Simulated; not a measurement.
A series of calculations on BePd

Part 1: Vibrations

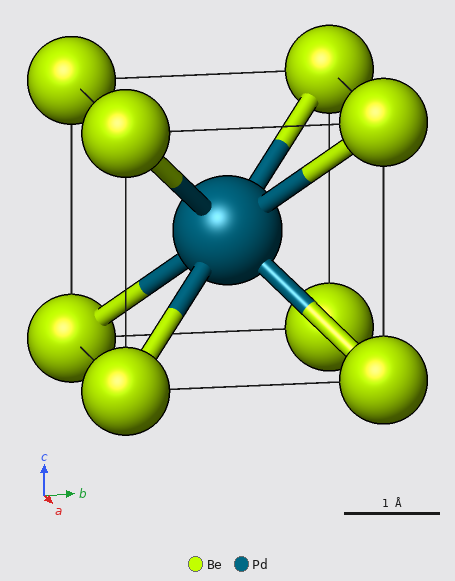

Lattice vibrations of crystalline BePd, space group Pm-3m (No. 221), at the zone centre. The picture is a ball-and-stick view of the cell of the calculation, seen slightly off an axis.

Theory: DFT LDA, scalar-relativistic, plane waves, PAW.

The input:
```yaml
crystal:
  lattice:
    - [2.7735279261, 0.0, 0.0]
    - [0.0, 2.7735279261, 0.0]
    - [0.0, 0.0, 2.7735279261]
  atoms:
    - { symbol: Be, position: [0.0, 0.0, 0.0] }
    - { symbol: Pd, position: [0.5, 0.5, 0.5] }
basis:
  ecutwfc: 420
kpoints:
  mp_grid: { grid: [14, 14, 14] }
hamiltonian:
  xc: lda
scf:
  occupations: { method: fermi_dirac, width: 0.15 }
output:
  eigenvalues: true
phonons:
  method: dfpt
  eigenvectors: true
```

Run as
```bash
dft run input.yaml --threads 1 --pin off --max-ram 3072MiB --backend cpu --events-out ev --progress --plain --runs-dir out
```

The frequencies depend somewhat on the k-mesh and the smearing.

Question: Which optical modes does it have, at what frequencies, and is it stable there?

Answer: The calculation's cell holds 2 atoms, so there are 3 optical modes, in 1 level. The optical modes span T₁u. No level is unstable.

```
level  symmetry  frequency (cm⁻¹)         activity
    1       T₁u               385  infrared-active
```

In this calculation the crystal has no gap, so free carriers would screen its infrared response.

The displacement patterns (one member of each degenerate set):

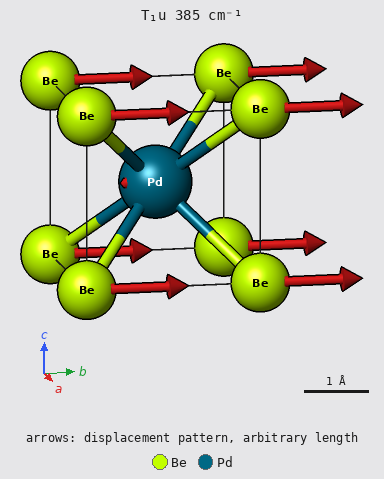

Part 2: One mode

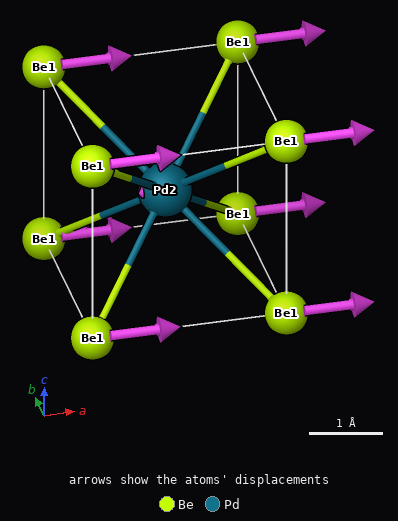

One vibrational mode of crystalline BePd relaxed at 8 GPa at the zone centre. The pink arrows give the relative displacements of the atoms. The picture is a ball-and-stick view of the cell of the calculation, seen from a free direction.

The calculation used an electronic-structure code, DFT LDA, scalar-relativistic, plane waves, PAW.

Input file:
```yaml
crystal:
  lattice:
    - [2.7406861699, 0.0, 0.0]
    - [0.0, 2.7406861699, 0.0]
    - [0.0, 0.0, 2.7406861699]
  atoms:
    - { symbol: Be, position: [0.0, 0.0, 0.0] }
    - { symbol: Pd, position: [0.5, 0.5, 0.5] }
basis:
  ecutwfc: 420
kpoints:
  mp_grid: { grid: [16, 16, 16] }
hamiltonian:
  xc: lda
scf:
  occupations: { method: fermi_dirac, width: 0.15 }
output:
  eigenvalues: true
phonons:
  method: dfpt
  eigenvectors: true
```

Run as
```bash
dft run input.yaml --threads 1 --pin off --max-ram 3072MiB --backend cpu --events-out ev --progress --plain --runs-dir out
```

The frequencies depend somewhat on the k-mesh and the smearing.

What mode is this, and where does it lie in the spectrum?

Answer. This is the T₁u mode (triply degenerate; one member of the set is drawn) at 12.4 THz, the only optical level, infrared-active by symmetry. The Be sublattice moves against the Pd sublattice, along a; the kinetic energy is shared as Be 92 %, Pd 8 %. In this calculation the crystal has no gap, so free carriers would screen its infrared response.

Part 3: One mode

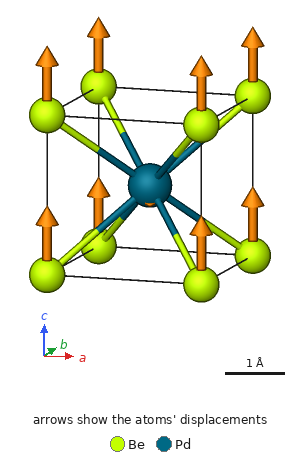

One vibrational mode of crystalline BePd at 1.02 times its rest volume at the zone centre. The orange arrows give the relative displacements of the atoms. A ball-and-stick model of the cell of the calculation, seen slightly off an axis.

Computed with an electronic-structure code, DFT LDA, scalar-relativistic, plane waves, PAW.

Input
```yaml
crystal:
  lattice:
    - [2.791896196, 0.0, 0.0]
    - [0.0, 2.791896196, 0.0]
    - [0.0, 0.0, 2.791896196]
  atoms:
    - { symbol: Be, position: [0.0, 0.0, 0.0] }
    - { symbol: Pd, position: [0.5, 0.5, 0.5] }
basis:
  ecutwfc: 420
kpoints:
  mp_grid: { grid: [14, 14, 14] }
hamiltonian:
  xc: lda
scf:
  occupations: { method: fermi_dirac, width: 0.15 }
output:
  eigenvalues: true
phonons:
  method: dfpt
  eigenvectors: true
```

Launched with:
```bash
dft run input.yaml --threads 1 --pin off --max-ram 3072MiB --backend cpu --events-out ev --progress --plain --runs-dir out
```

The frequencies depend somewhat on the k-mesh and the smearing.

What mode is this, and where does it lie in the spectrum?

This is the T₁u mode (triply degenerate; one member of the set is drawn) at 368 cm⁻¹, the only optical level, infrared-active by symmetry. The Be sublattice moves against the Pd sublattice, along c; the kinetic energy is shared as Be 92 %, Pd 8 %. In this calculation the crystal has no gap, so free carriers would screen its infrared response.

Part 4: Softest mode

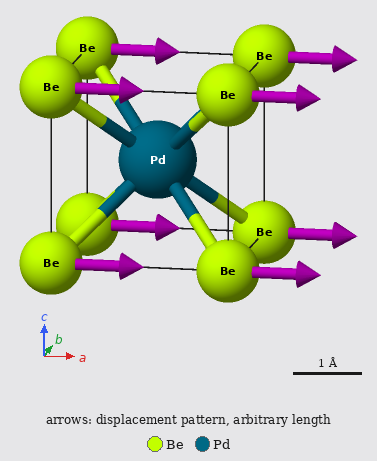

The lowest optical mode of solid BePd relaxed at 25 GPa, space group Pm-3m (No. 221), at the zone centre. The purple arrows are the displacements of the atoms (eigenvector over the root of the mass), of arbitrary overall length and sign. The picture is a ball-and-stick view of the cell of the calculation, seen slightly off an axis.

These are results of an electronic-structure code, DFT LDA, scalar-relativistic, plane waves, PAW, not measurements. (plane-wave cutoff 420 eV; k-point mesh 16 × 16 × 16; occupations fermi dirac; smearing width 0.15 eV; target pressure 25 GPa; no spin polarisation)

The frequencies depend somewhat on the k-mesh and the smearing.

Q: Is the structure stable against all modes at this point?

A: Yes: this softest mode has a real frequency, and so have all others here. That speaks for this wave vector alone: the rest of the zone isn't judged here. This is the T₁u mode (triply degenerate; one member of the set is drawn) at 467 cm⁻¹, the only optical level, infrared-active by symmetry. The Be sublattice moves against the Pd sublattice, along a; the kinetic energy is shared as Be 92 %, Pd 8 %. In this calculation the crystal has no gap, so free carriers would screen its infrared response.

Part 5: Softest mode

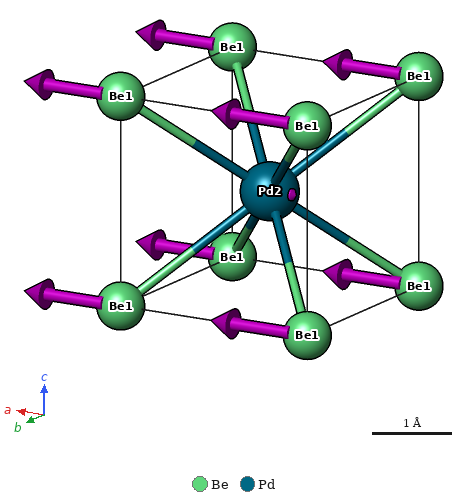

The lowest optical mode of solid BePd at 0.98 times its rest volume, space group Pm-3m (No. 221), at the zone centre. Displacements are drawn as purple arrows; their common scale and sign are arbitrary. A ball-and-stick model of the cell of the calculation, seen from a free direction.

The calculation used DFT LDA, scalar-relativistic, plane waves, PAW. Set-up: plane-wave cutoff 420 eV; k-point mesh 14 × 14 × 14; occupations fermi dirac; smearing width 0.15 eV; no spin polarisation.

The frequencies depend somewhat on the k-mesh and the smearing.

### Is this crystal at a minimum with respect to the drawn distortion?

Yes: this softest mode has a real frequency, and so have all others here. That speaks for this wave vector alone: the rest of the zone isn't judged here. This is the T₁u mode (triply degenerate; one member of the set is drawn) at 402 cm⁻¹, the only optical level, infrared-active by symmetry. The Be sublattice moves against the Pd sublattice, along a; the kinetic energy is shared as Be 92 %, Pd 8 %. In this calculation the crystal has no gap, so free carriers would screen its infrared response.

Cost: 5 timed runs behind this (LDA phonon) took 16 to 22 s of wall time each (median 17 s), on one thread of Arm Neoverse V2. The hosts were shared, and the program was a development build.
